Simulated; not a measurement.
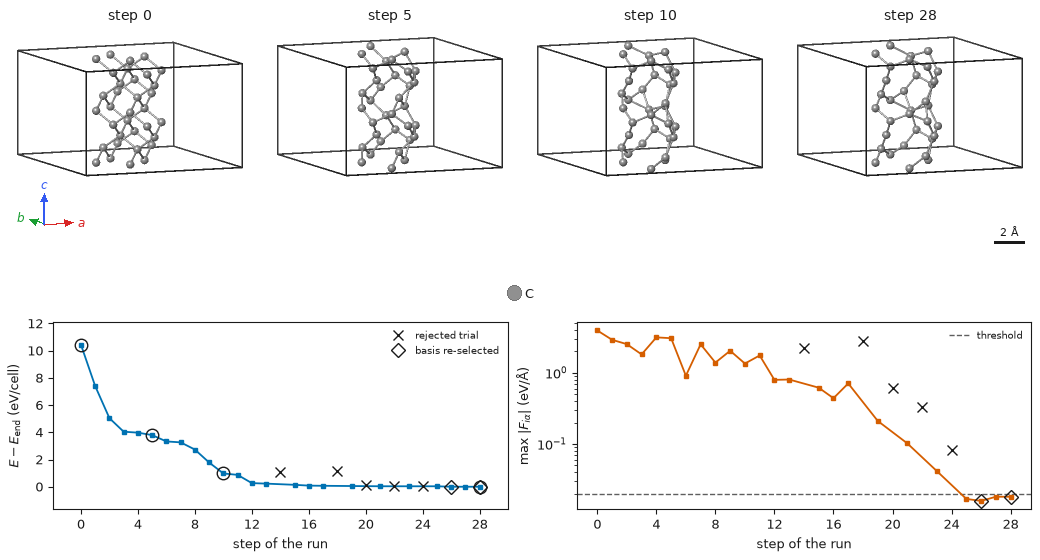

Frames of a relaxation of a wire of composition C, marked on the history of the run. Style: ball-and-stick. Shown: the 2 repeat of the cell, with the vacuum cut short (origin shifted), slightly off an axis.

Case: wire along [0 0 1], 15 atoms a period.

Method: DFT PBEsol, scalar-relativistic, plane waves, PAW.

The input:
```yaml
crystal:
  lattice:
    - [13.4, 0.0, 0.0]
    - [0.0, 14.6, 0.0]
    - [0.0, 0.0, 3.5538092272]
  atoms:
    - { symbol: C, position: [0.3342439726, 0.5, 0.5], spin: 0.3 }
    - { symbol: C, position: [0.5994536164, 0.5, 0.5], spin: 0.3 }
    - { symbol: C, position: [0.4005463836, 0.4391471023, 0.25], spin: 0.3 }
    - { symbol: C, position: [0.6657560274, 0.4391471023, 0.25], spin: 0.3 }
    - { symbol: C, position: [0.5994536164, 0.3782942045, 0.0], spin: 0.3 }
    - { symbol: C, position: [0.5994536164, 0.6217057955, 0.0], spin: 0.3 }
    - { symbol: C, position: [0.4005463836, 0.5608528977, 0.75], spin: 0.3 }
    - { symbol: C, position: [0.6657560274, 0.5608528977, 0.75], spin: 0.3 }
    - { symbol: C, position: [0.4668487945, 0.5, 0.0], spin: 0.3 }
    - { symbol: C, position: [0.5331512055, 0.4391471023, 0.75], spin: 0.3 }
    - { symbol: C, position: [0.5331512055, 0.6825586932, 0.75], spin: 0.3 }
    - { symbol: C, position: [0.4668487945, 0.3782942045, 0.5], spin: 0.3 }
    - { symbol: C, position: [0.4668487945, 0.6217057955, 0.5], spin: 0.3 }
    - { symbol: C, position: [0.5331512055, 0.3174413068, 0.25], spin: 0.3 }
    - { symbol: C, position: [0.5331512055, 0.5608528977, 0.25], spin: 0.3 }
basis:
  ecutwfc: 420
kpoints:
  mp_grid: { grid: [1, 1, 9] }
hamiltonian:
  xc: pbesol
scf:
  occupations: { method: gaussian, width: 0.05 }
  lower_state_search: "off"
output:
  forces: true
  stress: true
  eigenvalues: true
  populations: true
  write_density: true
  write_potential: true
  elf: true
  volumetric_format: npy
magnetization:
  spin_polarized: true
relax:
  adjacent_minimum: "off"
  f_tol: 0.02
  max_steps: 45
  cell: { fix: [a, b, alpha, beta, gamma], stress_tol: 0.03 }
```

Command:
```bash
dft run input.yaml --threads 4 --pin off --max-ram 11264MiB --backend cpu --events-out ev --progress --plain --runs-dir out
```

Describe the path.

Answer. C9 moves most relative to the centre of the atoms: 1.03 Å. Along the periodic axis the drawn cell goes c 7.108 → 7.469 Å (+5.1 %). Among the contacts that change: C9–C10 1.539 → 3.046 Å, C4–C8 2.513 → 1.418 Å, C10–C14 2.513 → 1.488 Å, C1–C9 2.513 → 2.027 Å. New near contacts form, among them: C10–C14 (2.51 → 1.49 Å), C11–C15 (2.51 → 1.49 Å), C4–C8 (2.51 → 1.42 Å). Near contacts open, among them: C9–C10 (1.54 → 3.05 Å), C9–C15 (1.54 → 3.05 Å). Bond angles that change, for instance: C3–C9–C7 109.5° → 177.0°, C11–C13–C15 109.5° → 60.6°, C4–C2–C8 109.5° → 142.2°. The energy falls by 10.442 eV per cell of the calculation in 21 accepted moves (28 points after the start). Largest force component: 3.9 eV/Å at the start, 0.018 eV/Å at the end. The line search rejected the trial steps at points 14, 18, 20, 22, 24 of the run, counted from 0. At 2 points the geometry stayed and the basis and grid were re-selected for the new cell (energy shift of 33.4 meV per cell of the calculation at most each time). The program noted that the starting moments weren't kept. The run may lie on a higher electronic state than the lowest, so the end point isn't shown to be the ground-state structure. The run took 8.5 min on 4 threads of Intel(R) Xeon(R) Platinum 8488C (Sapphire Rapids) (shared host), peak memory 1.5 GiB. Energy changes below include the shifts from bases selected anew. From step 0 to 5: C atoms move most (0.59 Å), energy −6.647 eV per cell of the calculation. From step 5 to 10: C atoms move most (0.58 Å), energy −2.818 eV per cell of the calculation. From step 10 to 28: C1 moves most (0.56 Å), energy −0.976 eV per cell of the calculation.

```json
{"step": "0", "E − E(0), meV/atom": "0.00", "largest force component, eV/Å": "3.9138", "note": ""}
{"step": "1", "E − E(0), meV/atom": "-202.75", "largest force component, eV/Å": "2.8957", "note": ""}
{"step": "2", "E − E(0), meV/atom": "-360.11", "largest force component, eV/Å": "2.5164", "note": ""}
{"step": "3", "E − E(0), meV/atom": "-426.44", "largest force component, eV/Å": "1.8070", "note": ""}
{"step": "4", "E − E(0), meV/atom": "-431.09", "largest force component, eV/Å": "3.1324", "note": ""}
{"step": "5", "E − E(0), meV/atom": "-443.14", "largest force component, eV/Å": "3.0503", "note": ""}
{"step": "6", "E − E(0), meV/atom": "-474.18", "largest force component, eV/Å": "0.9074", "note": ""}
{"step": "7", "E − E(0), meV/atom": "-478.60", "largest force component, eV/Å": "2.5039", "note": ""}
{"step": "8", "E − E(0), meV/atom": "-513.83", "largest force component, eV/Å": "1.3866", "note": ""}
{"step": "9", "E − E(0), meV/atom": "-577.32", "largest force component, eV/Å": "2.0333", "note": ""}
{"step": "10", "E − E(0), meV/atom": "-631.01", "largest force component, eV/Å": "1.3450", "note": ""}
{"step": "11", "E − E(0), meV/atom": "-637.97", "largest force component, eV/Å": "1.7461", "note": ""}
{"step": "12", "E − E(0), meV/atom": "-678.35", "largest force component, eV/Å": "0.7940", "note": ""}
{"step": "13", "E − E(0), meV/atom": "-680.83", "largest force component, eV/Å": "0.8031", "note": ""}
{"step": "14", "E − E(0), meV/atom": "-622.25", "largest force component, eV/Å": "2.2115", "note": "rejected"}
{"step": "15", "E − E(0), meV/atom": "-686.68", "largest force component, eV/Å": "0.6167", "note": ""}
{"step": "16", "E − E(0), meV/atom": "-690.61", "largest force component, eV/Å": "0.4391", "note": ""}
{"step": "17", "E − E(0), meV/atom": "-691.47", "largest force component, eV/Å": "0.7077", "note": ""}
{"step": "18", "E − E(0), meV/atom": "-617.04", "largest force component, eV/Å": "2.7821", "note": "rejected"}
{"step": "19", "E − E(0), meV/atom": "-692.64", "largest force component, eV/Å": "0.2108", "note": ""}
{"step": "20", "E − E(0), meV/atom": "-689.91", "largest force component, eV/Å": "0.6197", "note": "rejected"}
{"step": "21", "E − E(0), meV/atom": "-693.77", "largest force component, eV/Å": "0.1022", "note": ""}
{"step": "22", "E − E(0), meV/atom": "-693.20", "largest force component, eV/Å": "0.3320", "note": "rejected"}
{"step": "23", "E − E(0), meV/atom": "-693.84", "largest force component, eV/Å": "0.0418", "note": ""}
{"step": "24", "E − E(0), meV/atom": "-693.84", "largest force component, eV/Å": "0.0813", "note": "rejected"}
{"step": "25", "E − E(0), meV/atom": "-693.87", "largest force component, eV/Å": "0.0170", "note": ""}
{"step": "26", "E − E(0), meV/atom": "-696.10", "largest force component, eV/Å": "0.0159", "note": "same geometry, new basis"}
{"step": "27", "E − E(0), meV/atom": "-696.08", "largest force component, eV/Å": "0.0182", "note": ""}
{"step": "28", "E − E(0), meV/atom": "-696.11", "largest force component, eV/Å": "0.0182", "note": "same geometry, new basis"}
```
